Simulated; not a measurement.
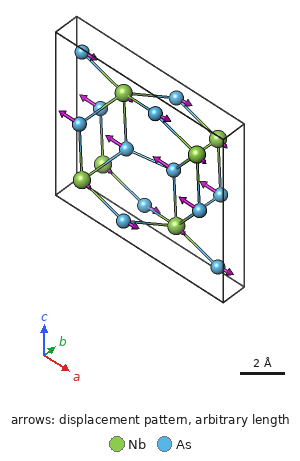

The lowest optical mode of solid NbAs2, space group C2/m (No. 12), at the zone centre. Displacements are drawn as purple arrows; their common scale and sign are arbitrary. A ball-and-stick model of the conventional cell (2 times the calculation's cell), seen slightly off an axis. Lengths and directions refer to the drawn axes.

Computed with DFT PBEsol, scalar-relativistic, plane waves, PAW.

The input:
```yaml
crystal:
  lattice:
    - [4.6672242785, -1.6799289263, 0.002351611]
    - [4.6672242785, 1.6799289263, 0.002351611]
    - [-3.8137983979, 0.0, 6.7755941085]
  atoms:
    - { symbol: Nb, position: [0.1568835266, 0.1568835266, 0.1956761186] }
    - { symbol: Nb, position: [0.8431164734, 0.8431164734, 0.8043238814] }
    - { symbol: As, position: [0.4050616497, 0.4050616497, 0.1081596045] }
    - { symbol: As, position: [0.5949383503, 0.5949383503, 0.8918403955] }
    - { symbol: As, position: [0.8586712585, 0.8586712585, 0.4716281192] }
    - { symbol: As, position: [0.1413287415, 0.1413287415, 0.5283718808] }
basis:
  ecutwfc: 420
kpoints:
  mp_grid: { grid: [12, 12, 6] }
hamiltonian:
  xc: pbesol
scf:
  occupations: { method: fermi_dirac, width: 0.15 }
output:
  eigenvalues: true
phonons:
  method: dfpt
  eigenvectors: true
```

Launched with:
```bash
dft run input.yaml --threads 4 --pin off --max-ram 12288MiB --backend cpu --events-out ev --progress --plain --runs-dir out
```

The frequencies depend somewhat on the k-mesh and the smearing.

> Is the structure stable against all modes at this point?

Yes: this softest mode has a real frequency, and so have all others here. That speaks for this wave vector alone: the rest of the zone isn't judged here. This is the B_u mode at 131 cm⁻¹, the lowest optical level, infrared-active by symmetry. The kinetic energy is shared as As 92 %, Nb 8 %. In this calculation the crystal has no gap, so free carriers would screen its infrared response.
